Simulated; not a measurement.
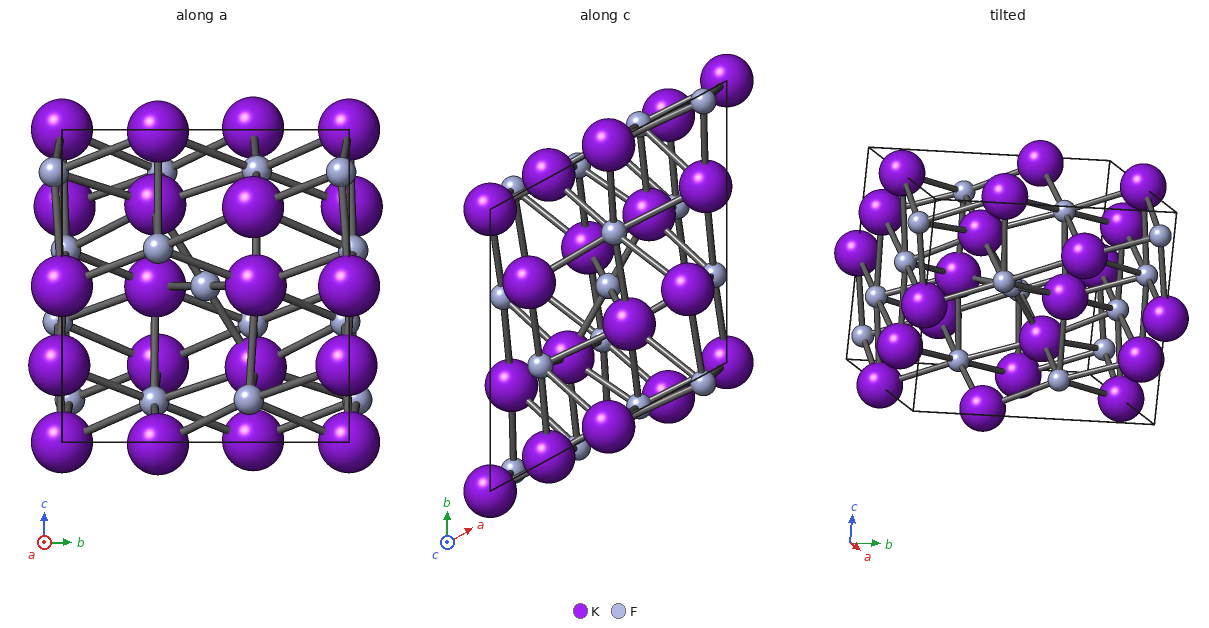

Crystal structure, ball-and-stick style, seen along the a axis, along the c axis and slightly off an axis. One conventional unit cell is framed, with atoms on its boundary repeated. Cell: a = 7.983 Å, b = 7.983 Å, c = 7.983 Å, α = 80.41°, β = 70.53°, γ = 60.00°.

Give a description of the structure.

- The structure is one of K₁₂F₁₁.
- Its lattice is primitive triclinic, its space group P-1 (No. 2).
- Counting shared atoms by their share gives 12 K, 11 F, or 23 atoms.
- With all contacts inside bonding distance counted, the coordination numbers are K 6 to 8 (mean 7.0) and F 4 to 8 (mean 7.6).
- The bonds build a three-dimensional framework.

The starting point was a structure listed in the Materials Project. Later steps of the study changed the cell or its atoms. It went into a calculation with the program.

Time and hardware: the PBE single point behind this (23 atoms in its input) needed 41 s of wall time on 4 threads of Arm Neoverse V2, with a peak memory of 1.9 GiB. The host was shared with other jobs. The program was a development build.
